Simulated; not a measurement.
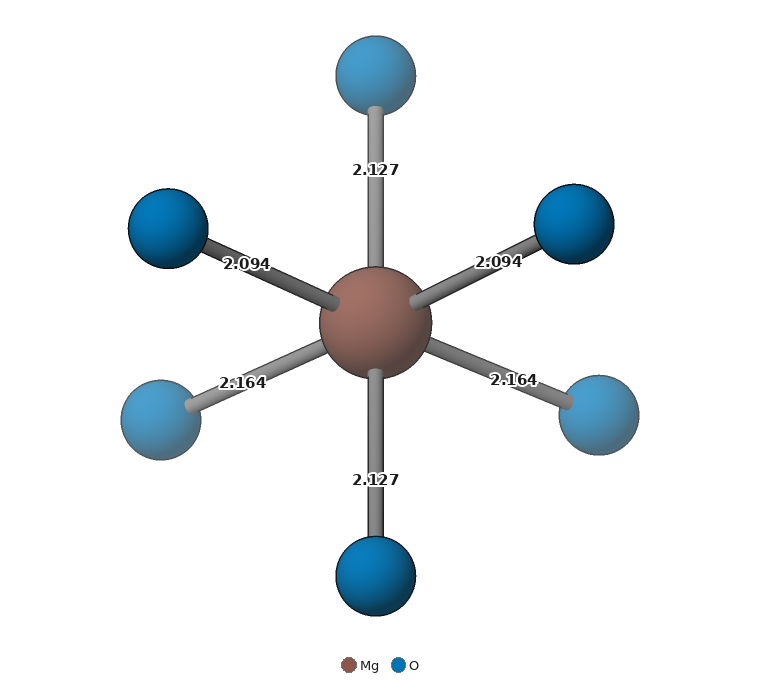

The surroundings of site Mg1 (at 0.754, 0.500, 0.754) in Mg15SnO16 (Im-3m, No. 229), with bond lengths in Å.

Source of the atomic positions: coordinates from a relaxation in a fixed cell with DFT PBE, scalar-relativistic, plane waves, PAW.

```yaml
crystal:
  lattice:
    - [8.50718, 0.00000, 0.00000]
    - [0.00000, 8.50718, 0.00000]
    - [0.00000, 0.00000, 8.50718]
  atoms:
    - { symbol: Sn, position: [0.50000, 0.50000, 0.50000] }
    - { symbol: Mg, position: [0.75389, 0.50000, 0.75389] }
    - { symbol: Mg, position: [0.74611, 0.25389, 0.00000] }
    - { symbol: Mg, position: [0.00000, 0.50000, 0.00000] }
    - { symbol: Mg, position: [0.50000, 0.75389, 0.75389] }
    - { symbol: Mg, position: [0.24611, 0.50000, 0.24611] }
    - { symbol: Mg, position: [0.24611, 0.24611, 0.50000] }
    - { symbol: Mg, position: [0.50000, 0.50000, 0.00000] }
    - { symbol: Mg, position: [0.25389, 0.00000, 0.74611] }
    - { symbol: Mg, position: [0.50000, 0.24611, 0.75389] }
    - { symbol: Mg, position: [0.25389, 0.74611, 0.00000] }
    - { symbol: Mg, position: [0.50000, 0.00000, 0.00000] }
    - { symbol: Mg, position: [0.24611, 0.50000, 0.75389] }
    - { symbol: Mg, position: [0.00000, 0.25389, 0.74611] }
    - { symbol: Mg, position: [0.25389, 0.25389, 0.00000] }
    - { symbol: Mg, position: [0.50000, 0.24611, 0.24611] }
    - { symbol: O, position: [0.73018, 0.00000, 0.00000] }
    - { symbol: O, position: [0.50000, 0.50000, 0.76982] }
    - { symbol: O, position: [0.50000, 0.25000, 0.00000] }
    - { symbol: O, position: [0.25000, 0.00000, 0.50000] }
    - { symbol: O, position: [0.75000, 0.25000, 0.25000] }
    - { symbol: O, position: [0.50000, 0.00000, 0.75000] }
    - { symbol: O, position: [0.50000, 0.75000, 0.00000] }
    - { symbol: O, position: [0.25000, 0.50000, 0.00000] }
    - { symbol: O, position: [0.50000, 0.50000, 0.23018] }
    - { symbol: O, position: [0.25000, 0.25000, 0.75000] }
    - { symbol: O, position: [0.00000, 0.73018, 0.00000] }
    - { symbol: O, position: [0.26982, 0.00000, 0.00000] }
    - { symbol: O, position: [0.50000, 0.00000, 0.25000] }
    - { symbol: O, position: [0.25000, 0.75000, 0.25000] }
    - { symbol: O, position: [0.00000, 0.26982, 0.00000] }
    - { symbol: O, position: [0.25000, 0.25000, 0.25000] }
    - { symbol: Sn, position: [0.00000, 0.00000, 0.00000] }
    - { symbol: Mg, position: [0.25389, 0.00000, 0.25389] }
    - { symbol: Mg, position: [0.24611, 0.75389, 0.50000] }
    - { symbol: Mg, position: [0.50000, 0.00000, 0.50000] }
    - { symbol: Mg, position: [0.00000, 0.25389, 0.25389] }
    - { symbol: Mg, position: [0.74611, 0.00000, 0.74611] }
    - { symbol: Mg, position: [0.74611, 0.74611, 0.00000] }
    - { symbol: Mg, position: [0.00000, 0.00000, 0.50000] }
    - { symbol: Mg, position: [0.75389, 0.50000, 0.24611] }
    - { symbol: Mg, position: [0.00000, 0.74611, 0.25389] }
    - { symbol: Mg, position: [0.75389, 0.24611, 0.50000] }
    - { symbol: Mg, position: [0.00000, 0.50000, 0.50000] }
    - { symbol: Mg, position: [0.74611, 0.00000, 0.25389] }
    - { symbol: Mg, position: [0.50000, 0.75389, 0.24611] }
    - { symbol: Mg, position: [0.75389, 0.75389, 0.50000] }
    - { symbol: Mg, position: [0.00000, 0.74611, 0.74611] }
    - { symbol: O, position: [0.23018, 0.50000, 0.50000] }
    - { symbol: O, position: [0.00000, 0.00000, 0.26982] }
    - { symbol: O, position: [0.00000, 0.75000, 0.50000] }
    - { symbol: O, position: [0.75000, 0.50000, 0.00000] }
    - { symbol: O, position: [0.25000, 0.75000, 0.75000] }
    - { symbol: O, position: [0.00000, 0.50000, 0.25000] }
    - { symbol: O, position: [0.00000, 0.25000, 0.50000] }
    - { symbol: O, position: [0.75000, 0.00000, 0.50000] }
    - { symbol: O, position: [0.00000, 0.00000, 0.73018] }
    - { symbol: O, position: [0.75000, 0.75000, 0.25000] }
    - { symbol: O, position: [0.50000, 0.23018, 0.50000] }
    - { symbol: O, position: [0.76982, 0.50000, 0.50000] }
    - { symbol: O, position: [0.00000, 0.50000, 0.75000] }
    - { symbol: O, position: [0.75000, 0.25000, 0.75000] }
    - { symbol: O, position: [0.50000, 0.76982, 0.50000] }
    - { symbol: O, position: [0.75000, 0.75000, 0.75000] }
```

Bond valence s = exp((R0 − d)/b), R0 fitted to published crystal structures with b = 0.37 Å; R0 in Å: Mg2+–O 1.677.

Q: Calculate the bond-valence sum of Mg1 from the bonds drawn.

A: 2 × 0.324 + 2 × 0.296 + 2 × 0.268 = 1.78 v.u., against a formal valence of 2: underbonded (bonds long for this ion) by 0.22.

Further R0 (Å): Sn2+–O 1.962.

Q: And over the whole structure?

A:
```tsv
site	x, y, z	formal valence	bond-valence sum	difference
Sn1	0.500, 0.500, 0.500	+2	2.53	0.53
Mg1	0.754, 0.500, 0.754	+2	1.82	-0.18
Mg2	0.000, 0.500, 0.000	+2	2.16	0.16
O1	0.730, 0.000, 0.000	−2	1.99	-0.01
O2	0.500, 0.250, 0.000	−2	1.93	-0.07
O3	0.750, 0.250, 0.250	−2	1.83	-0.17
```

These sums include all anions within 5 Å. The global instability index (root mean square of the differences over all atoms) is 0.17 v.u.: moderate strain, common in real structures. Cells relaxed with PBE tend to have slightly long bonds, which would lower such sums; a cell held at other lengths needn't follow.

The PBE relaxation behind this (32 atoms in its input) took 17 s on 4 threads of Arm Neoverse V1, with a peak memory of 0.79 GiB. Command: `dft run input.yaml --threads 4 --pin off --max-ram 6144MiB --backend cpu --events-out ev --progress --plain --runs-dir out`. The host was shared with other jobs. The program was a development build.
